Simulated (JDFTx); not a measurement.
## Band-structure run, with input and output: GaAs

System: GaAs (P6₃mc, 4 atoms in the cell).
Method: Kohn-Sham DFT of a periodic cell, PBEsol, PseudoDojo-SR-PBEsol-0.4.1-standard, no spin polarisation (JDFTx 1.7.0 (patched build)).

The structure derives from a Materials Project entry.

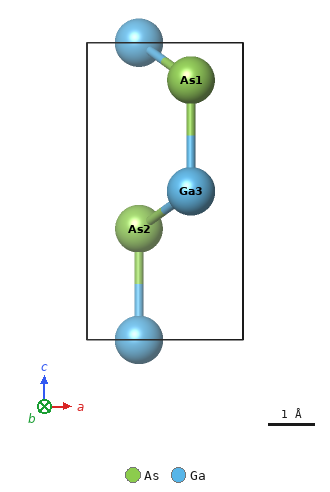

**Figure 1.** The structure as given in the input (ball-and-stick view of the cell of the calculation, along the b axis; atoms are numbered from 1 in the order of the input).

### Results in brief

| quantity | value |
| --- | --- |
| outcome | converged |
| space group (tolerance 0.01 Å) | P6₃mc (186) |
| electrons treated | 56 |
| Fermi energy | 8.941 eV |
| gap on the band path | 0.38 eV |
| hardware | 1 thread of Intel Xeon (Granite Rapids), 16 GiB of memory available, shared host |
| wall time | 89 s |
| peak memory | 0.36 GiB |

### Notes

Points of doubt noted for this run: coarse mesh. The k-point mesh is coarse for a cell of this size, so the results may not be converged.

### The input
```
lattice \
    7.5467921916    -3.7733960958     0.0000000000 \
    0.0000000000     6.5357137549     0.0000000000 \
    0.0000000000     0.0000000000    12.4459425960
coords-type Cartesian
ion As     3.7733960962     2.1785712514    10.8779517194 1
ion As    -0.0000000004     4.3571425035     4.6549804214 1
ion Ga     3.7733960962     2.1785712514     6.2227734075 1
ion Ga    -0.0000000004     4.3571425035    12.4457447055 1

ion-species pseudo/As.upf
ion-species pseudo/Ga.upf
elec-cutoff 42 336
elec-ex-corr gga-PBEsol
elec-smearing Fermi 0.0018374661
elec-n-bands 37
electronic-minimize nIterations 30 energyDiffThreshold 1e-06
davidson-band-ratio 1.3
forces-output-coords Cartesian
include path.kpoints
symmetries none
fix-electron-density run.$VAR

dump-name bands.$VAR
dump End Ecomponents EigStats BandEigs Kpoints Forces
```

### File path.kpoints
```
kpoint +0.0000000000 +0.0000000000 +0.0000000000 0.020000000000
kpoint +0.0833333333 +0.0000000000 +0.0000000000 0.020000000000
kpoint +0.1666666667 +0.0000000000 +0.0000000000 0.020000000000
kpoint +0.2500000000 +0.0000000000 +0.0000000000 0.020000000000
kpoint +0.3333333333 +0.0000000000 +0.0000000000 0.020000000000
kpoint +0.4166666667 +0.0000000000 +0.0000000000 0.020000000000
kpoint +0.5000000000 +0.0000000000 +0.0000000000 0.020000000000
kpoint +0.4444444444 +0.1111111111 +0.0000000000 0.020000000000
kpoint +0.3888888889 +0.2222222222 +0.0000000000 0.020000000000
kpoint +0.3333333333 +0.3333333333 +0.0000000000 0.020000000000
kpoint +0.2916666667 +0.2916666667 +0.0000000000 0.020000000000
kpoint +0.2500000000 +0.2500000000 +0.0000000000 0.020000000000
kpoint +0.2083333333 +0.2083333333 +0.0000000000 0.020000000000
kpoint +0.1666666667 +0.1666666667 +0.0000000000 0.020000000000
kpoint +0.1250000000 +0.1250000000 +0.0000000000 0.020000000000
kpoint +0.0833333333 +0.0833333333 +0.0000000000 0.020000000000
kpoint +0.0416666667 +0.0416666667 +0.0000000000 0.020000000000
kpoint +0.0000000000 +0.0000000000 +0.0000000000 0.020000000000
kpoint +0.0000000000 +0.0000000000 +0.1666666667 0.020000000000
kpoint +0.0000000000 +0.0000000000 +0.3333333333 0.020000000000
kpoint +0.0000000000 +0.0000000000 +0.5000000000 0.020000000000
kpoint +0.0714285714 +0.0000000000 +0.5000000000 0.020000000000
kpoint +0.1428571429 +0.0000000000 +0.5000000000 0.020000000000
kpoint +0.2142857143 +0.0000000000 +0.5000000000 0.020000000000
kpoint +0.2857142857 +0.0000000000 +0.5000000000 0.020000000000
kpoint +0.3571428571 +0.0000000000 +0.5000000000 0.020000000000
kpoint +0.4285714286 +0.0000000000 +0.5000000000 0.020000000000
kpoint +0.5000000000 +0.0000000000 +0.5000000000 0.020000000000
kpoint +0.4583333333 +0.0833333333 +0.5000000000 0.020000000000
kpoint +0.4166666667 +0.1666666667 +0.5000000000 0.020000000000
kpoint +0.3750000000 +0.2500000000 +0.5000000000 0.020000000000
kpoint +0.3333333333 +0.3333333333 +0.5000000000 0.020000000000
kpoint +0.2962962963 +0.2962962963 +0.5000000000 0.020000000000
kpoint +0.2592592593 +0.2592592593 +0.5000000000 0.020000000000
kpoint +0.2222222222 +0.2222222222 +0.5000000000 0.020000000000
kpoint +0.1851851852 +0.1851851852 +0.5000000000 0.020000000000
kpoint +0.1481481481 +0.1481481481 +0.5000000000 0.020000000000
kpoint +0.1111111111 +0.1111111111 +0.5000000000 0.020000000000
kpoint +0.0740740741 +0.0740740741 +0.5000000000 0.020000000000
kpoint +0.0370370370 +0.0370370370 +0.5000000000 0.020000000000
kpoint +0.0000000000 +0.0000000000 +0.5000000000 0.020000000000
kpoint +0.5000000000 +0.0000000000 +0.5000000000 0.020000000000
kpoint +0.5000000000 +0.0000000000 +0.3750000000 0.020000000000
kpoint +0.5000000000 +0.0000000000 +0.2500000000 0.020000000000
kpoint +0.5000000000 +0.0000000000 +0.1250000000 0.020000000000
kpoint +0.5000000000 +0.0000000000 +0.0000000000 0.020000000000
kpoint +0.3333333333 +0.3333333333 +0.0000000000 0.020000000000
kpoint +0.3333333333 +0.3333333333 +0.1666666667 0.020000000000
kpoint +0.3333333333 +0.3333333333 +0.3333333333 0.020000000000
kpoint +0.3333333333 +0.3333333333 +0.5000000000 0.020000000000
```

Run as:
```bash
jdftx -c 1 -i bands.in -o bands.out
```

### The program's output
```
*************** JDFTx 1.7.0 (patched build) ***************

Input parsed successfully to the following command list (including defaults):

basis kpoint-dependent
coords-type Cartesian
core-overlap-check vector
coulomb-interaction Periodic
davidson-band-ratio 1.3
dump End Forces BandEigs EigStats Ecomponents Kpoints
dump-name bands.$VAR
elec-cutoff 42 336
elec-eigen-algo Davidson
elec-ex-corr gga-PBEsol
elec-n-bands 37 1
elec-smearing Fermi 0.00183747
electronic-minimize  \
	dirUpdateScheme      FletcherReeves \
	linminMethod         DirUpdateRecommended \
	nIterations          30 \
	history              15 \
	knormThreshold       0 \
	maxThreshold         no \
	energyDiffThreshold  1e-06 \
	nEnergyDiff          2 \
	convergeAll          no \
	alphaTstart          1 \
	alphaTmin            1e-10 \
	updateTestStepSize   yes \
	alphaTreduceFactor   0.1 \
	alphaTincreaseFactor 3 \
	nAlphaAdjustMax      3 \
	wolfeEnergy          0.0001 \
	wolfeGradient        0.9 \
	abortOnFailedStep    no \
	fdTest               no
exchange-regularization WignerSeitzTruncated
fix-electron-density run.$VAR
fluid None
fluid-ex-corr lda-TF lda-PZ
fluid-gummel-loop 10 1.000000e-05
fluid-minimize  \
	dirUpdateScheme      PolakRibiere \
	linminMethod         DirUpdateRecommended \
	nIterations          100 \
	history              15 \
	knormThreshold       0 \
	maxThreshold         no \
	energyDiffThreshold  0 \
	nEnergyDiff          2 \
	convergeAll          no \
	alphaTstart          1 \
	alphaTmin            1e-10 \
	updateTestStepSize   yes \
	alphaTreduceFactor   0.1 \
	alphaTincreaseFactor 3 \
	nAlphaAdjustMax      3 \
	wolfeEnergy          0.0001 \
	wolfeGradient        0.9 \
	abortOnFailedStep    no \
	fdTest               no
fluid-solvent H2O 55.338 ScalarEOS \
	epsBulk 78.4 \
	pMol 0.92466 \
	epsInf 1.77 \
	Pvap 1.06736e-10 \
	sigmaBulk 4.62e-05 \
	Rvdw 2.61727 \
	Res 1.42 \
	tauNuc 343133 \
	poleEl 15 7 1
forces-output-coords Cartesian
ion As   3.773396096199999   2.178571251400000  10.877951719399999 1
ion As  -0.000000000400000   4.357142503500000   4.654980421399999 1
ion Ga   3.773396096199999   2.178571251400000   6.222773407499999 1
ion Ga  -0.000000000400000   4.357142503500000  12.445744705499997 1
ion-species pseudo/As.upf
ion-species pseudo/Ga.upf
ion-width 0
ionic-minimize  \
	dirUpdateScheme      L-BFGS \
	linminMethod         DirUpdateRecommended \
	nIterations          0 \
	history              15 \
	knormThreshold       0.0001 \
	maxThreshold         no \
	energyDiffThreshold  1e-06 \
	nEnergyDiff          2 \
	convergeAll          no \
	alphaTstart          1 \
	alphaTmin            1e-10 \
	updateTestStepSize   yes \
	alphaTreduceFactor   0.1 \
	alphaTincreaseFactor 3 \
	nAlphaAdjustMax      3 \
	wolfeEnergy          0.0001 \
	wolfeGradient        0.9 \
	abortOnFailedStep    no \
	fdTest               no
kpoint   0.000000000000   0.000000000000   0.000000000000  0.02000000000000
kpoint   0.083333333300   0.000000000000   0.000000000000  0.02000000000000
kpoint   0.166666666700   0.000000000000   0.000000000000  0.02000000000000
kpoint   0.250000000000   0.000000000000   0.000000000000  0.02000000000000
kpoint   0.333333333300   0.000000000000   0.000000000000  0.02000000000000
kpoint   0.416666666700   0.000000000000   0.000000000000  0.02000000000000
kpoint   0.500000000000   0.000000000000   0.000000000000  0.02000000000000
kpoint   0.444444444400   0.111111111100   0.000000000000  0.02000000000000
kpoint   0.388888888900   0.222222222200   0.000000000000  0.02000000000000
kpoint   0.333333333300   0.333333333300   0.000000000000  0.02000000000000
kpoint   0.291666666700   0.291666666700   0.000000000000  0.02000000000000
kpoint   0.250000000000   0.250000000000   0.000000000000  0.02000000000000
kpoint   0.208333333300   0.208333333300   0.000000000000  0.02000000000000
kpoint   0.166666666700   0.166666666700   0.000000000000  0.02000000000000
kpoint   0.125000000000   0.125000000000   0.000000000000  0.02000000000000
kpoint   0.083333333300   0.083333333300   0.000000000000  0.02000000000000
kpoint   0.041666666700   0.041666666700   0.000000000000  0.02000000000000
kpoint   0.000000000000   0.000000000000   0.000000000000  0.02000000000000
kpoint   0.000000000000   0.000000000000   0.166666666700  0.02000000000000
kpoint   0.000000000000   0.000000000000   0.333333333300  0.02000000000000
kpoint   0.000000000000   0.000000000000   0.500000000000  0.02000000000000
kpoint   0.071428571400   0.000000000000   0.500000000000  0.02000000000000
kpoint   0.142857142900   0.000000000000   0.500000000000  0.02000000000000
kpoint   0.214285714300   0.000000000000   0.500000000000  0.02000000000000
kpoint   0.285714285700   0.000000000000   0.500000000000  0.02000000000000
kpoint   0.357142857100   0.000000000000   0.500000000000  0.02000000000000
kpoint   0.428571428600   0.000000000000   0.500000000000  0.02000000000000
kpoint   0.500000000000   0.000000000000   0.500000000000  0.02000000000000
kpoint   0.458333333300   0.083333333300   0.500000000000  0.02000000000000
kpoint   0.416666666700   0.166666666700   0.500000000000  0.02000000000000
kpoint   0.375000000000   0.250000000000   0.500000000000  0.02000000000000
kpoint   0.333333333300   0.333333333300   0.500000000000  0.02000000000000
kpoint   0.296296296300   0.296296296300   0.500000000000  0.02000000000000
kpoint   0.259259259300   0.259259259300   0.500000000000  0.02000000000000
kpoint   0.222222222200   0.222222222200   0.500000000000  0.02000000000000
kpoint   0.185185185200   0.185185185200   0.500000000000  0.02000000000000
kpoint   0.148148148100   0.148148148100   0.500000000000  0.02000000000000
kpoint   0.111111111100   0.111111111100   0.500000000000  0.02000000000000
kpoint   0.074074074100   0.074074074100   0.500000000000  0.02000000000000
kpoint   0.037037037000   0.037037037000   0.500000000000  0.02000000000000
kpoint   0.000000000000   0.000000000000   0.500000000000  0.02000000000000
kpoint   0.500000000000   0.000000000000   0.500000000000  0.02000000000000
kpoint   0.500000000000   0.000000000000   0.375000000000  0.02000000000000
kpoint   0.500000000000   0.000000000000   0.250000000000  0.02000000000000
kpoint   0.500000000000   0.000000000000   0.125000000000  0.02000000000000
kpoint   0.500000000000   0.000000000000   0.000000000000  0.02000000000000
kpoint   0.333333333300   0.333333333300   0.000000000000  0.02000000000000
kpoint   0.333333333300   0.333333333300   0.166666666700  0.02000000000000
kpoint   0.333333333300   0.333333333300   0.333333333300  0.02000000000000
kpoint   0.333333333300   0.333333333300   0.500000000000  0.02000000000000
kpoint-folding 1 1 1
latt-move-scale 1 1 1
latt-scale 1 1 1
lattice  \
	   7.546792191600000   -3.773396095800000    0.000000000000000  \
	   0.000000000000000    6.535713754900000    0.000000000000000  \
	   0.000000000000000    0.000000000000000   12.445942596000000
lattice-minimize  \
	dirUpdateScheme      L-BFGS \
	linminMethod         DirUpdateRecommended \
	nIterations          0 \
	history              15 \
	knormThreshold       0 \
	maxThreshold         no \
	energyDiffThreshold  1e-06 \
	nEnergyDiff          2 \
	convergeAll          no \
	alphaTstart          1 \
	alphaTmin            1e-10 \
	updateTestStepSize   yes \
	alphaTreduceFactor   0.1 \
	alphaTincreaseFactor 3 \
	nAlphaAdjustMax      3 \
	wolfeEnergy          0.0001 \
	wolfeGradient        0.9 \
	abortOnFailedStep    no \
	fdTest               no
lcao-params -1 1e-06 0.00183747
pcm-variant GLSSA13
perturb-minimize  \
	nIterations            0 \
	algorithm              MINRES \
	residualTol            0.0001 \
	residualDiffThreshold  0.0001 \
	CGBypass               no \
	recomputeResidual      no
spintype no-spin
subspace-rotation-factor 1 yes
symmetries none
symmetry-threshold 0.0001

Applied RMS atom displacement 0 bohrs to make symmetries exact.

---------- Initializing the Grid ----------
R =
[      7.54679      -3.7734            0  ]
[            0      6.53571            0  ]
[            0            0      12.4459  ]
unit cell volume = 613.88
G =
[   0.832564   0.480681         -0  ]
[          0   0.961362          0  ]
[          0         -0   0.504838  ]
Minimum fftbox size, Smin = [  64  64  104  ]
Chosen fftbox size, S = [  64  64  108  ]

---------- Initializing tighter grid for wavefunction operations ----------
R =
[      7.54679      -3.7734            0  ]
[            0      6.53571            0  ]
[            0            0      12.4459  ]
unit cell volume = 613.88
G =
[   0.832564   0.480681         -0  ]
[          0   0.961362          0  ]
[          0         -0   0.504838  ]
Minimum fftbox size, Smin = [  48  48  76  ]
Chosen fftbox size, S = [  48  48  80  ]

---------- Exchange Correlation functional ----------
Initalized PBEsol GGA exchange.
Initalized PBEsol GGA correlation.

---------- Setting up pseudopotentials ----------
Width of ionic core gaussian charges (only for fluid interactions / plotting) set to 0

Reading pseudopotential file 'pseudo/As.upf':
  'As' pseudopotential, 'PBESOL' functional
  Generated using ONCVPSP code by D. R. Hamann
  15 valence electrons, 3 orbitals, 6 projectors, 1001 radial grid points, with lMax = 2
    3D    l: 2   occupation: 10.0   eigenvalue: -1.493596
    4S    l: 0   occupation:  2.0   eigenvalue: -0.532985
    4P    l: 1   occupation:  3.0   eigenvalue: -0.190970
  Core radius for overlap checks: 1.74 bohrs.

Reading pseudopotential file 'pseudo/Ga.upf':
  'Ga' pseudopotential, 'PBESOL' functional
  Generated using ONCVPSP code by D. R. Hamann
  13 valence electrons, 3 orbitals, 6 projectors, 1001 radial grid points, with lMax = 2
    3D    l: 2   occupation: 10.0   eigenvalue: -0.704192
    4S    l: 0   occupation:  2.0   eigenvalue: -0.329374
    4P    l: 1   occupation:  1.0   eigenvalue: -0.094479
  Core radius for overlap checks: 1.84 bohrs.

Initialized 2 species with 4 total atoms.

Folded 50 k-points by 1x1x1 to 50 k-points.

---------- Setting up k-points, bands, fillings ----------
No reducable k-points.
Computing the number of bands and number of electrons
Calculating initial fillings.
nElectrons:  56.000000   nBands: 37   nStates: 50

----- Setting up reduced wavefunction bases (one per k-point) -----
average nbasis = 7968.520 , ideal nbasis = 7980.887

---------- Setting up ewald sum ----------
Optimum gaussian width for ewald sums = 2.691087 bohr.
Real space sum over 1089 unit cells with max indices [  5  5  4  ]
Reciprocal space sum over 2873 terms with max indices [  6  6  8  ]

---------- Allocating electronic variables ----------
Reading n from file 'run.n' ... done
Initializing wave functions:  linear combination of atomic orbitals
Note: number of bands (37) exceeds available atomic orbitals (36)

----------- Band structure minimization -------------
Minimization will be done independently for each quantum number.

---- Minimization of quantum number:     0  [ +0.0000000 +0.0000000 +0.0000000 ]  0.040000000 ----
BandDavidson: Iter:   0  Eband: -0.224765290533863
BandDavidson: Iter:   1  Eband: -0.247591248962958  dEband: -2.282596e-02
BandDavidson: Iter:   2  Eband: -0.252502570659303  dEband: -4.911322e-03
BandDavidson: Iter:   3  Eband: -0.255597395044173  dEband: -3.094824e-03
[... 722 lines of inner loops ...]
BandDavidson: Iter:   9  Eband: -0.259173285481049  dEband: -1.794670e-06
BandDavidson: Iter:  10  Eband: -0.259174104025596  dEband: -8.185445e-07
BandDavidson: Converged (dEband<1.000000e-06)
	FillingsUpdate:  mu: +0.328690179  nElectrons: 56.000000
WARNING: these k-points are no uniform mesh, so that mu and the fillings of partly filled bands are only those of these points: take mu from the calculation that made the density or potential.

Dumping 'bands.eigStats' ...
	eMin: -0.975035 at state 0 ( [ +0.000000 +0.000000 +0.000000 ] spin 0 )
	HOMO: +0.321008 at state 17 ( [ +0.000000 +0.000000 +0.000000 ] spin 0 )
	mu  : +0.328690
	LUMO: +0.334848 at state 0 ( [ +0.000000 +0.000000 +0.000000 ] spin 0 )
	eMax: +0.715593 at state 41 ( [ +0.500000 +0.000000 +0.500000 ] spin 0 )
	HOMO-LUMO gap: +0.013840
	Optical gap  : +0.013840 at state 17 ( [ +0.000000 +0.000000 +0.000000 ] spin 0 )
Done!
```
